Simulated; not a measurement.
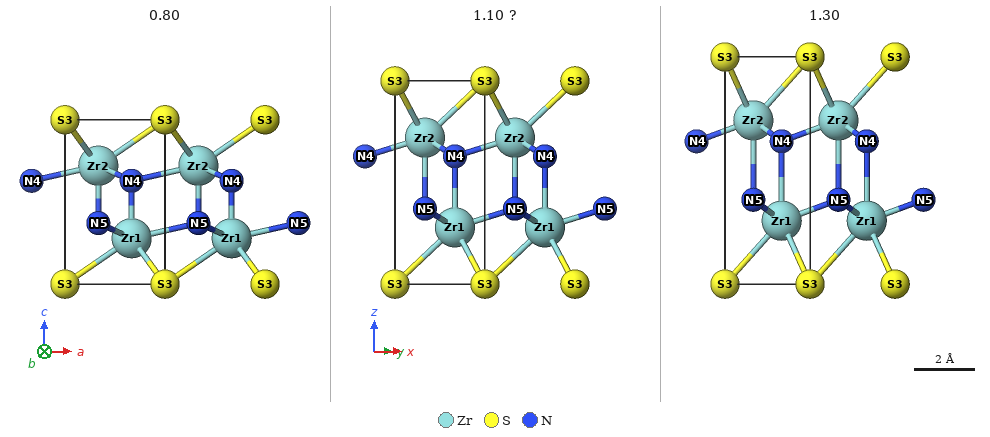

A crystal of Zr$_{2}$SN$_{2}$ (P-3m1): the ratio of the cell's length along z to its lengths across, counted as 1 for the reference, is changed at fixed volume (a c/a path), with the atoms kept at their fractional coordinates. x, y and z are the Cartesian axes of the input. Style: ball-and-stick. Shown: the cell of the calculation, repeated 2 × 2 × 1 with one cell outlined, along the b axis.

All numbers below come from DFT PBE, scalar-relativistic, plane waves, PAW. (plane-wave cutoff 420 eV; k-point mesh 9 × 9 × 6; occupations gaussian; smearing width 0.05 eV; no spin polarisation). Energies (free energies at the smearing named) are counted from the cell as listed in its source, which wasn't relaxed.

```csv
axial ratio over its reference value,E − E(ref) (meV/atom)
0.80,201
0.85,111
0.92,33
0.96,9
1.00,0
1.05,7
1.10,?
1.20,139
1.30,306
```

One row is withheld. What is its energy?

A straight line between the two neighbours gives 51 meV/atom. A cubic through the four nearest rows (1.00, 1.05, 1.20, 1.30) gives, with Lagrange weights, (−0.3333)(0) + (1.0667)(7) + (0.3333)(139) + (−0.0667)(306) = 33 meV/atom. The calculation gives 34 meV/atom, so the cubic is 1 meV/atom too low and the straight line 17 meV/atom too high, as the curve bends upwards here.

The whole profile:

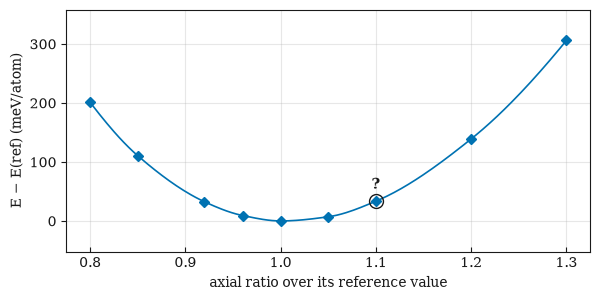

Cost: 9 of the runs behind this (PBE single point; inputs of 5 atoms) took 6.5 to 7.2 s of wall time each (median 6.9 s), on one thread (processor not recorded). The program was a development build.
